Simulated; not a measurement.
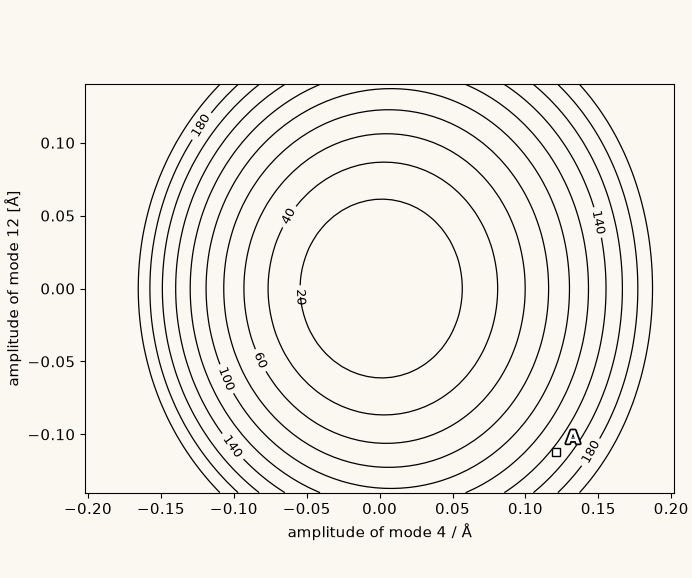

Nb2O5 (C2/m, No. 12; 7 atoms in the cell). The energy is mapped over two normal modes frozen in (zone-centre modes of the 7-atom cell of this scan). First axis: amplitude of mode 4 (122 cm⁻¹), largest displacement. Second axis: amplitude of mode 12 (294 cm⁻¹), largest displacement. Nothing is relaxed (the cell and all other modes fixed). The grid has 11 × 11 points; 66 points were computed and 55 follow by symmetry. Points are written as (first, second). All energies are given in meV per cell relative to the lowest grid point. Method: DFT PBE, scalar-relativistic, plane waves, PAW. Settings: cutoff 520 eV, k-mesh 8×8×8, gaussian smearing 0.05 eV, no spin polarisation.

Drawn: contour lines labelled in meV (none above 200), the point A. Between grid points the surface is interpolated.

Is A at rest? If not, where is it pushed?

Answer. A, at (0.121 Å, −0.112 Å), is not a stationary point. The computed force is 1300 meV for each Å towards smaller values of the first coordinate and 1000 meV for each Å towards larger values of the second coordinate.

PAW datasets: the set soft_1.

The run behind this (7 atoms in its input) took 17 min on 4 threads of Arm Neoverse V2. Command: `dft run input.yaml --threads 4 --pin off --max-ram 8192MiB --backend cpu --events-out ev --progress --plain --runs-dir out`. The host was shared with other jobs. The program was a development build.
